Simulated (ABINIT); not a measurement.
# ZnSe: geometry relaxation (part 2 of 2)

Continued. System: ZnSe (F-43m, 2 atoms in the cell). Method: Kohn-Sham DFT of a periodic cell, PBEsol, PseudoDojo NC SR PBEsol v0.4.1 standard, no spin polarisation (ABINIT 10.8.3); cutoff 1170.09 eV, 6×6×6 k-mesh, fermi-dirac of 0.05 eV. The structure derives from an entry of the Crystallography Open Database.

Geometry of the input (Å; fractional positions):
```
0.0000  2.8338  2.8338
2.8338  0.0000  2.8338
2.8338  2.8338  0.0000
Se 0.7500  0.7500  0.7500
Zn 0.0000  0.0000  0.0000
```

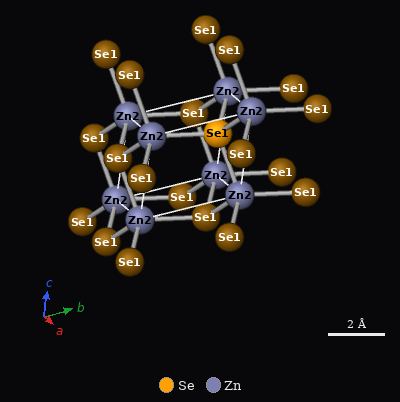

Fig. 1: The geometry at step 2 of the log (ball-and-stick view of the cell of the calculation, seen slightly off an axis; neighbours outside the cell are drawn fainter; atoms are numbered from 1 in the order of the input).

Log, continued:
```
--- !ResultsGS
iteration_state: {dtset: 1, itime: 2, icycle: 1, }
comment   : Summary of ground state results
lattice_vectors:
- [  0.0000000,   5.3488493,   5.3488493, ]
- [  5.3488493,   0.0000000,   5.3488493, ]
- [  5.3488493,   5.3488493,   0.0000000, ]
lattice_lengths: [   7.56442,    7.56442,    7.56442, ]
lattice_angles: [ 60.000,  60.000,  60.000, ] # degrees, (23, 13, 12)
lattice_volume:   3.0606317E+02
convergence: {deltae:  3.695E-12, res2:  5.176E-13, residm:  3.346E-10, diffor: null, }
etotal    :  -3.30075162E+02
entropy   :   0.00000000E+00
fermie    :   1.45985020E-01
cartesian_stress_tensor: # hartree/bohr^3
- [  3.17409234E-05,   0.00000000E+00,   0.00000000E+00, ]
- [  0.00000000E+00,   3.17409234E-05,   0.00000000E+00, ]
- [  0.00000000E+00,   0.00000000E+00,   3.17409234E-05, ]
pressure_GPa:  -9.3385E-01
xred      :
- [  7.5000E-01,   7.5000E-01,   7.5000E-01, Se]
- [  0.0000E+00,   0.0000E+00,   0.0000E+00, Zn]
cartesian_forces: # hartree/bohr
- [  1.25851613E-29,   1.25851613E-29,  -3.77554838E-29, ]
- [ -1.25851613E-29,  -1.25851613E-29,   3.77554838E-29, ]
force_length_stats: {min:   4.17402578E-29, max:   4.17402578E-29, mean:   4.17402578E-29, }
...

 Integrated electronic density in atomic spheres:
 ------------------------------------------------
 Atom  Sphere_radius  Integrated_density
    1        2.00000         13.28472720
    2        2.00000         18.10396208

---OUTPUT-----------------------------------------------------------------------

 Cartesian coordinates (xcart) [bohr]
  8.02327390555826E+00  8.02327390555826E+00  8.02327390555826E+00
  0.00000000000000E+00  0.00000000000000E+00  0.00000000000000E+00
 Reduced coordinates (xred)
  7.50000000000000E-01  7.50000000000000E-01  7.50000000000000E-01
  0.00000000000000E+00  0.00000000000000E+00  0.00000000000000E+00
 Cartesian forces (fcart) [Ha/bohr]; max,rms= 3.77555E-29 2.40987E-29 (free atoms)
  1.25851612517351E-29  1.25851612517351E-29 -3.77554837552054E-29
 -1.25851612517351E-29 -1.25851612517351E-29  3.77554837552054E-29
 Gradient of E wrt nuclear positions in reduced coordinates (gred)
  1.34632261157719E-28  1.34632261157719E-28 -1.34632261157719E-28
 -1.34632261157719E-28 -1.34632261157719E-28  1.34632261157719E-28
 Scale of Primitive Cell (acell) [bohr]
  7.56441518124977E+00  7.56441518124977E+00  7.56441518124977E+00
 Real space primitive translations (rprimd) [bohr]
  0.00000000000000E+00  5.34884927037218E+00  5.34884927037218E+00
  5.34884927037218E+00  0.00000000000000E+00  5.34884927037218E+00
  5.34884927037218E+00  5.34884927037218E+00  0.00000000000000E+00
 Unitary Cell Volume (ucvol) [Bohr^3]=  3.06063171950454E+02
 Angles (23,13,12)= [degrees]
  6.00000000000000E+01  6.00000000000000E+01  6.00000000000000E+01
 Lengths [Bohr]
  7.56441518124976E+00  7.56441518124976E+00  7.56441518124976E+00
 Stress tensor in cartesian coordinates (strten) [Ha/bohr^3]
  3.17409233971250E-05  0.00000000000000E+00  0.00000000000000E+00
  0.00000000000000E+00  3.17409233971284E-05  0.00000000000000E+00
  0.00000000000000E+00  0.00000000000000E+00  3.17409233971354E-05
 Total energy (etotal) [Ha]= -3.30075162344140E+02

 Difference of energy with previous step (new-old):
           Absolute (Ha)=-3.79785E-05
           Relative     =-1.15060E-07

--- Iteration: ( 3/50) Internal Cycle: (1/1)
--------------------------------------------------------------------------------

---SELF-CONSISTENT-FIELD CONVERGENCE--------------------------------------------

--- !BeginCycle
iteration_state: {dtset: 1, itime: 3, icycle: 1, }
solver: {iscf: 7, nstep: 80, nline: 4, wfoptalg: 0, }
tolerances: {tolvrs: 1.00E-12, }
...

     iter   Etot(hartree)      deltaE(h)  residm     vres2
 ETOT  1  -330.04520510435    -3.300E+02 5.735E-02 3.400E+02
 ETOT  2  -330.05726942425    -1.206E-02 8.269E-05 8.820E+01
 ETOT  3  -330.07323117094    -1.596E-02 1.004E-03 1.811E+01
 ETOT  4  -330.07520794846    -1.977E-03 5.094E-05 5.422E-01
 ETOT  5  -330.07522780231    -1.985E-05 2.066E-05 4.350E-02
 ETOT  6  -330.07523466010    -6.858E-06 1.290E-06 2.264E-04
 ETOT  7  -330.07523470307    -4.297E-08 1.019E-06 2.004E-05
 ETOT  8  -330.07523470478    -1.708E-09 7.480E-08 7.414E-07
 ETOT  9  -330.07523470481    -3.695E-11 8.621E-08 3.635E-08
 ETOT 10  -330.07523470480     1.256E-11 6.253E-09 3.654E-10
 ETOT 11  -330.07523470479     5.969E-12 7.218E-09 6.209E-12
 ETOT 12  -330.07523470481    -1.393E-11 5.259E-10 3.556E-13

 At SCF step   12       vres2   =  3.56E-13 < tolvrs=  1.00E-12 =>converged.

 Cartesian components of stress tensor (hartree/bohr^3)
  sigma(1 1)= -8.80480283E-07  sigma(3 2)=  0.00000000E+00
  sigma(2 2)= -8.80480283E-07  sigma(3 1)=  0.00000000E+00
  sigma(3 3)= -8.80480283E-07  sigma(2 1)=  0.00000000E+00

--- !ResultsGS
iteration_state: {dtset: 1, itime: 3, icycle: 1, }
comment   : Summary of ground state results
lattice_vectors:
- [  0.0000000,   5.3217963,   5.3217963, ]
- [  5.3217963,   0.0000000,   5.3217963, ]
- [  5.3217963,   5.3217963,   0.0000000, ]
lattice_lengths: [   7.52616,    7.52616,    7.52616, ]
lattice_angles: [ 60.000,  60.000,  60.000, ] # degrees, (23, 13, 12)
lattice_volume:   3.0144268E+02
convergence: {deltae: -1.393E-11, res2:  3.556E-13, residm:  5.259E-10, diffor: null, }
etotal    :  -3.30075235E+02
entropy   :   0.00000000E+00
fermie    :   1.52948845E-01
cartesian_stress_tensor: # hartree/bohr^3
- [ -8.80480283E-07,   0.00000000E+00,   0.00000000E+00, ]
- [  0.00000000E+00,  -8.80480283E-07,   0.00000000E+00, ]
- [  0.00000000E+00,   0.00000000E+00,  -8.80480283E-07, ]
pressure_GPa:   2.5905E-02
xred      :
- [  7.5000E-01,   7.5000E-01,   7.5000E-01, Se]
- [  1.8746E-29,   1.8746E-29,  -3.1243E-29, Zn]
cartesian_forces: # hartree/bohr
- [ -6.32456852E-30,  -6.32456852E-30,   1.89737056E-29, ]
- [  6.32456852E-30,   6.32456852E-30,  -1.89737056E-29, ]
force_length_stats: {min:   2.09762207E-29, max:   2.09762207E-29, mean:   2.09762207E-29, }
...

 Integrated electronic density in atomic spheres:
 ------------------------------------------------
 Atom  Sphere_radius  Integrated_density
    1        2.00000         13.28866642
    2        2.00000         18.11799654

---OUTPUT-----------------------------------------------------------------------

 Cartesian coordinates (xcart) [bohr]
  7.98269443699796E+00  7.98269443699796E+00  7.98269443699796E+00
 -6.65074958323126E-29 -6.65074958323126E-29  1.99522487496938E-28
 Reduced coordinates (xred)
  7.50000000000000E-01  7.50000000000000E-01  7.50000000000000E-01
  1.87457839960838E-29  1.87457839960838E-29 -3.12429733268063E-29
 Cartesian forces (fcart) [Ha/bohr]; max,rms= 1.89737E-29 1.21106E-29 (free atoms)
 -6.32456851913918E-30 -6.32456851913918E-30  1.89737055574175E-29
  6.32456851913918E-30  6.32456851913918E-30 -1.89737055574175E-29
 Gradient of E wrt nuclear positions in reduced coordinates (gred)
 -6.73161305788597E-29 -6.73161305788596E-29  6.73161305788597E-29
  6.73161305788597E-29  6.73161305788596E-29 -6.73161305788597E-29
 Scale of Primitive Cell (acell) [bohr]
  7.52615649138852E+00  7.52615649138852E+00  7.52615649138852E+00
 Real space primitive translations (rprimd) [bohr]
  0.00000000000000E+00  5.32179629133197E+00  5.32179629133197E+00
  5.32179629133197E+00  0.00000000000000E+00  5.32179629133197E+00
  5.32179629133197E+00  5.32179629133197E+00  0.00000000000000E+00
 Unitary Cell Volume (ucvol) [Bohr^3]=  3.01442675141425E+02
 Angles (23,13,12)= [degrees]
  6.00000000000000E+01  6.00000000000000E+01  6.00000000000000E+01
 Lengths [Bohr]
  7.52615649138852E+00  7.52615649138852E+00  7.52615649138852E+00
 Stress tensor in cartesian coordinates (strten) [Ha/bohr^3]
 -8.80480283245444E-07  0.00000000000000E+00  0.00000000000000E+00
  0.00000000000000E+00 -8.80480283241974E-07  0.00000000000000E+00
  0.00000000000000E+00  0.00000000000000E+00 -8.80480283241974E-07
 Total energy (etotal) [Ha]= -3.30075234704808E+02

 Difference of energy with previous step (new-old):
           Absolute (Ha)=-7.23607E-05
           Relative     =-2.19225E-07

--- Iteration: ( 4/50) Internal Cycle: (1/1)
--------------------------------------------------------------------------------

---SELF-CONSISTENT-FIELD CONVERGENCE--------------------------------------------

--- !BeginCycle
iteration_state: {dtset: 1, itime: 4, icycle: 1, }
solver: {iscf: 7, nstep: 80, nline: 4, wfoptalg: 0, }
tolerances: {tolvrs: 1.00E-12, }
...

     iter   Etot(hartree)      deltaE(h)  residm     vres2
 ETOT  1  -330.07520913603    -3.301E+02 5.383E-08 2.723E-01
 ETOT  2  -330.07521894488    -9.809E-06 7.168E-08 8.149E-02
 ETOT  3  -330.07523361535    -1.467E-05 6.739E-07 1.030E-02
 ETOT  4  -330.07523474001    -1.125E-06 3.451E-08 3.436E-04
 ETOT  5  -330.07523475375    -1.374E-08 1.153E-08 1.659E-05
 ETOT  6  -330.07523475634    -2.589E-09 7.906E-10 9.257E-08
 ETOT  7  -330.07523475635    -1.148E-11 5.963E-10 6.427E-09
 ETOT  8  -330.07523475636    -7.162E-12 5.100E-11 2.579E-10
 ETOT  9  -330.07523475635     1.381E-11 5.400E-11 1.995E-11
 ETOT 10  -330.07523475636    -1.637E-11 4.460E-12 2.285E-13

 At SCF step   10       vres2   =  2.28E-13 < tolvrs=  1.00E-12 =>converged.

 Cartesian components of stress tensor (hartree/bohr^3)
  sigma(1 1)=  1.83074155E-08  sigma(3 2)=  0.00000000E+00
  sigma(2 2)=  1.83074155E-08  sigma(3 1)=  0.00000000E+00
  sigma(3 3)=  1.83074155E-08  sigma(2 1)=  0.00000000E+00

--- !ResultsGS
iteration_state: {dtset: 1, itime: 4, icycle: 1, }
comment   : Summary of ground state results
lattice_vectors:
- [  0.0000000,   5.3225157,   5.3225157, ]
- [  5.3225157,   0.0000000,   5.3225157, ]
- [  5.3225157,   5.3225157,   0.0000000, ]
lattice_lengths: [   7.52717,    7.52717,    7.52717, ]
lattice_angles: [ 60.000,  60.000,  60.000, ] # degrees, (23, 13, 12)
lattice_volume:   3.0156495E+02
convergence: {deltae: -1.637E-11, res2:  2.285E-13, residm:  4.460E-12, diffor: null, }
etotal    :  -3.30075235E+02
entropy   :   0.00000000E+00
fermie    :   1.52761628E-01
cartesian_stress_tensor: # hartree/bohr^3
- [  1.83074155E-08,   0.00000000E+00,   0.00000000E+00, ]
- [  0.00000000E+00,   1.83074155E-08,   0.00000000E+00, ]
- [  0.00000000E+00,   0.00000000E+00,   1.83074155E-08, ]
pressure_GPa:  -5.3862E-04
xred      :
- [  7.5000E-01,   7.5000E-01,   7.5000E-01, Se]
- [  1.6627E-29,   1.6627E-29,  -2.7712E-29, Zn]
cartesian_forces: # hartree/bohr
- [ -1.26474272E-29,  -1.26474272E-29,   3.79422817E-29, ]
- [  1.26474272E-29,   1.26474272E-29,  -3.79422817E-29, ]
force_length_stats: {min:   4.19467707E-29, max:   4.19467707E-29, mean:   4.19467707E-29, }
...

 Integrated electronic density in atomic spheres:
 ------------------------------------------------
 Atom  Sphere_radius  Integrated_density
    1        2.00000         13.25624354
    2        2.00000         18.11836544

---OUTPUT-----------------------------------------------------------------------

 Cartesian coordinates (xcart) [bohr]
  7.98377361728524E+00  7.98377361728525E+00  7.98377361728525E+00
 -5.89989542636198E-29 -5.89989542636198E-29  1.76996862790859E-28
 Reduced coordinates (xred)
  7.50000000000000E-01  7.50000000000000E-01  7.50000000000000E-01
  1.66271807614559E-29  1.66271807614559E-29 -2.77119679357598E-29
 Cartesian forces (fcart) [Ha/bohr]; max,rms= 3.79423E-29 2.42180E-29 (free atoms)
 -1.26474272328659E-29 -1.26474272328659E-29  3.79422816985976E-29
  1.26474272328659E-29  1.26474272328659E-29 -3.79422816985976E-29
 Gradient of E wrt nuclear positions in reduced coordinates (gred)
 -1.34632261157719E-28 -1.34632261157719E-28  1.34632261157719E-28
  1.34632261157719E-28  1.34632261157719E-28 -1.34632261157719E-28
 Scale of Primitive Cell (acell) [bohr]
  7.52717395232087E+00  7.52717395232087E+00  7.52717395232087E+00
 Real space primitive translations (rprimd) [bohr]
  0.00000000000000E+00  5.32251574485683E+00  5.32251574485683E+00
  5.32251574485683E+00  0.00000000000000E+00  5.32251574485683E+00
  5.32251574485683E+00  5.32251574485683E+00  0.00000000000000E+00
 Unitary Cell Volume (ucvol) [Bohr^3]=  3.01564947756052E+02
 Angles (23,13,12)= [degrees]
  6.00000000000000E+01  6.00000000000000E+01  6.00000000000000E+01
 Lengths [Bohr]
  7.52717395232087E+00  7.52717395232087E+00  7.52717395232087E+00
 Stress tensor in cartesian coordinates (strten) [Ha/bohr^3]
  1.83074154967711E-08  0.00000000000000E+00  0.00000000000000E+00
  0.00000000000000E+00  1.83074154933016E-08  0.00000000000000E+00
  0.00000000000000E+00  0.00000000000000E+00  1.83074155071794E-08
 Total energy (etotal) [Ha]= -3.30075234756364E+02

 Difference of energy with previous step (new-old):
           Absolute (Ha)=-5.15560E-08
           Relative     =-1.56195E-10

 At Broyd/MD step   4, gradients are converged :
  max grad (force/stress) = 1.8307E-06 < tolmxf= 2.0000E-05 ha/bohr (free atoms)

================================================================================

 ----iterations are completed or convergence reached----

 Mean square residual over all n,k,spin=   20.217E-15; max=  44.602E-13
 reduced coordinates (array xred) for    2 atoms
       0.750000000000      0.750000000000      0.750000000000
       0.000000000000      0.000000000000     -0.000000000000
 rms dE/dt=  1.9040E-28; max dE/dt=  2.6926E-28; dE/dt below (all hartree)
    1      -0.000000000000     -0.000000000000      0.000000000000
    2       0.000000000000      0.000000000000      0.000000000000

 cartesian coordinates (angstrom) at end:
    1      4.22483105240979     4.22483105240979     4.22483105240979
    2     -0.00000000000000    -0.00000000000000     0.00000000000000

 cartesian forces (hartree/bohr) at end:
    1     -0.00000000000000    -0.00000000000000     0.00000000000000
    2      0.00000000000000     0.00000000000000    -0.00000000000000
 frms,max,avg= 2.4217979E-29 3.7942282E-29   0.000E+00  0.000E+00  0.000E+00 h/b

 cartesian forces (eV/Angstrom) at end:
    1     -0.00000000000000    -0.00000000000000     0.00000000000000
    2      0.00000000000000     0.00000000000000    -0.00000000000000
 frms,max,avg= 1.2453386E-27 1.9510706E-27   0.000E+00  0.000E+00  0.000E+00 e/A
 length scales=  7.527173952321  7.527173952321  7.527173952321 bohr
              =  3.983208915369  3.983208915369  3.983208915369 angstroms
 Fermi (or HOMO) energy (hartree) =   0.15276   Average Vxc (hartree)=  -0.37456
 Eigenvalues (hartree) for nkpt=  16  k points:
 kpt#   1, nband= 22, wtk=  0.00463, kpt=  0.0000  0.0000  0.0000 (reduced coord)
  -4.46340   -2.78468   -2.78468   -2.78468   -1.59778   -1.59778   -1.59778   -1.59759
  -1.59759   -0.36372   -0.11429   -0.11429   -0.11429   -0.10004   -0.10004    0.12894
   0.12894    0.12894    0.17451    0.33999    0.33999    0.33999
      occupation numbers for kpt#   1
   2.00000    2.00000    2.00000    2.00000    2.00000    2.00000    2.00000    2.00000
   2.00000    2.00000    2.00000    2.00000    2.00000    2.00000    2.00000    2.00000
   2.00000    2.00000    0.00001    0.00000    0.00000    0.00000
 prteigrs : prtvol=0 or 1, do not print more k-points.

--- !EnergyTerms
iteration_state     : {dtset: 1, itime: 4, icycle: 1, }
comment             : Components of total free energy in Hartree
kinetic             :  1.70677121651531E+02
hartree             :  1.24120529281056E+02
xc                  : -4.62352518446954E+01
Ewald energy        : -1.65378023768124E+02
psp_core            :  6.65552795444523E+00
local_psp           : -3.19397178429316E+02
non_local_psp       : -1.00517959597941E+02
internal            : -3.30075234753044E+02
'-kT*entropy'       : -3.32007012721324E-09
total_energy        : -3.30075234756364E+02
total_energy_eV     : -8.98180470318827E+03
band_energy         : -4.31188759461215E+01
...

 Cartesian components of stress tensor (hartree/bohr^3)
  sigma(1 1)=  1.83074155E-08  sigma(3 2)=  0.00000000E+00
  sigma(2 2)=  1.83074155E-08  sigma(3 1)=  0.00000000E+00
  sigma(3 3)=  1.83074155E-08  sigma(2 1)=  0.00000000E+00

-Cartesian components of stress tensor (GPa)         [Pressure= -5.3862E-04 GPa]
- sigma(1 1)=  5.38622760E-04  sigma(3 2)=  0.00000000E+00
- sigma(2 2)=  5.38622760E-04  sigma(3 1)=  0.00000000E+00
- sigma(3 3)=  5.38622760E-04  sigma(2 1)=  0.00000000E+00

== END DATASET(S) ==============================================================
================================================================================

 -outvars: echo values of variables after computation  --------
            acell      7.5271739523E+00  7.5271739523E+00  7.5271739523E+00 Bohr
           etotal     -3.3007523476E+02
            fcart     -1.2647427233E-29 -1.2647427233E-29  3.7942281699E-29
                       1.2647427233E-29  1.2647427233E-29 -3.7942281699E-29
            rprim      0.0000000000E+00  7.0710678119E-01  7.0710678119E-01
                       7.0710678119E-01  0.0000000000E+00  7.0710678119E-01
                       7.0710678119E-01  7.0710678119E-01  0.0000000000E+00
           strten      1.8307415497E-08  1.8307415493E-08  1.8307415507E-08
                       0.0000000000E+00  0.0000000000E+00  0.0000000000E+00
           xangst      4.2248310524E+00  4.2248310524E+00  4.2248310524E+00
                      -3.1220902042E-29 -3.1220902042E-29  9.3662706127E-29
             xred      7.5000000000E-01  7.5000000000E-01  7.5000000000E-01
                       1.6627180761E-29  1.6627180761E-29 -2.7711967936E-29
 Calculation completed.
```

Trajectory as extended XYZ (Å, eV, eV/Å), 4 frames, from step=0 to step=3:
```
2
Lattice="0.0000 2.8338 2.8338 2.8338 0.0000 2.8338 2.8338 2.8338 0.0000" Properties=species:S:1:pos:R:3:forces:R:3 step=0 energy=-8981.80170
Se    4.2507    4.2507    4.2507    0.0000   0.0000   0.0000
Zn    0.0000    0.0000    0.0000    0.0000   0.0000   0.0000
2
Lattice="0.0000 2.8305 2.8305 2.8305 0.0000 2.8305 2.8305 2.8305 0.0000" Properties=species:S:1:pos:R:3:forces:R:3 step=1 energy=-8981.80273
Se    4.2457    4.2457    4.2457    0.0000   0.0000   0.0000
Zn    0.0000    0.0000    0.0000    0.0000   0.0000   0.0000
2
Lattice="0.0000 2.8162 2.8162 2.8162 0.0000 2.8162 2.8162 2.8162 0.0000" Properties=species:S:1:pos:R:3:forces:R:3 step=2 energy=-8981.80470
Se    4.2243    4.2243    4.2243    0.0000   0.0000   0.0000
Zn    0.0000    0.0000    0.0000    0.0000   0.0000   0.0000
2
Lattice="0.0000 2.8166 2.8166 2.8166 0.0000 2.8166 2.8166 2.8166 0.0000" Properties=species:S:1:pos:R:3:forces:R:3 step=3 energy=-8981.80470
Se    4.2248    4.2248    4.2248    0.0000   0.0000   0.0000
Zn    0.0000    0.0000    0.0000    0.0000   0.0000   0.0000
```

Results in brief:

- outcome: converged
- space group (tolerance 0.01 Å): F-43m (216)
- electrons treated: 36
- free energy: −8981.8047 eV
- Fermi energy: 4.157 eV
- gap on the k-point mesh: 1.24 eV
- pressure: 0.00 GPa
- final volume: 44.69 Å³
- largest force (length of the vector) at the end: under 0.001 eV/Å
- final cell: a = 3.983 Å, b = 3.983 Å, c = 3.983 Å, α = 60.00°, β = 60.00°, γ = 60.00°
- hardware: 4 threads of AMD EPYC (Zen 3), 16 GiB of memory available, shared host
